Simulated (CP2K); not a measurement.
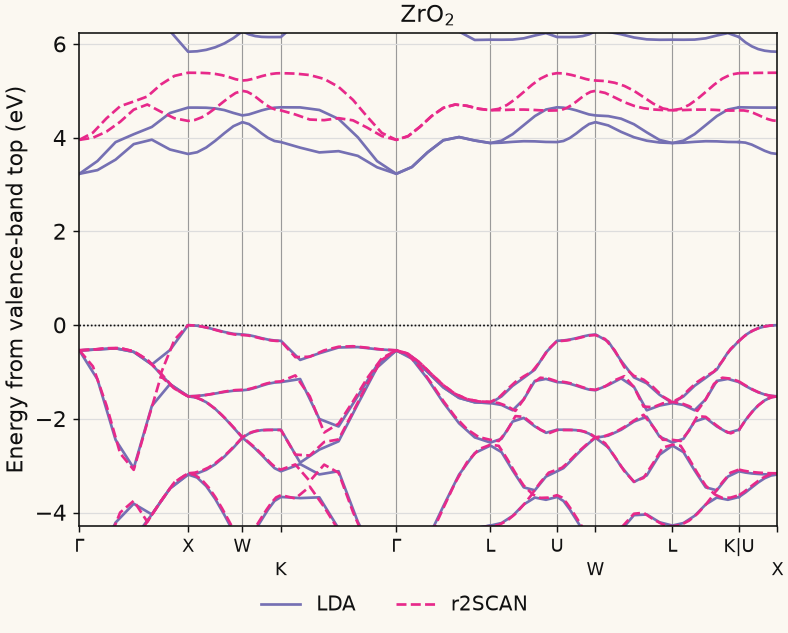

Band structures of fluorite-type ZrO2, space group Fm-3m, 3 atoms in the primitive cell (cubic a = 5.090 Å), by two methods on the same cell. Each is counted from its own valence-band top.

> What changes from one method to the other?

LDA gives a gap of 3.23 eV along the path and r2SCAN gives a gap of 3.96 eV along the path.

Settings. LDA: GTH_POTENTIALS Zr GTH-PADE-q12, O GTH-PADE-q6; TZVP-MOLOPT-PBE-GTH basis, no spin polarisation, no spin-orbit coupling, 9×9×9 k mesh, Fermi-Dirac smearing of 0.01 eV (CP2K). r2SCAN: POTENTIAL_UZH Zr GTH-SCAN-q12, O GTH-SCAN-q6; TZVP-MOLOPT-SCAN-GTH basis, no spin polarisation, no spin-orbit coupling, 9×9×9 k mesh, Fermi-Dirac smearing of 0.1 eV (CP2K 2026.2).

The cell is at −10 GPa in LDA and 2 GPa in r2SCAN. The basis of atomic orbitals isn't converged, which shifts gaps and empty levels. LDA, GGA and most meta-GGA functionals understate gaps. The usual form of ZrO2 is monoclinic (baddeleyite).

Wall-clock times with 3 atoms in the input: LDA band structure, 3 min; r2SCAN band structure, 11 min. They ran on one thread of AMD EPYC 7R43 (Zen 3). Launch command: `OMP_NUM_THREADS=1 cp2k.psmp -i zro2_bands.inp -o zro2_bands.out`. This isn't a like-for-like benchmark. The hosts were shared with other jobs, which can slow a run.
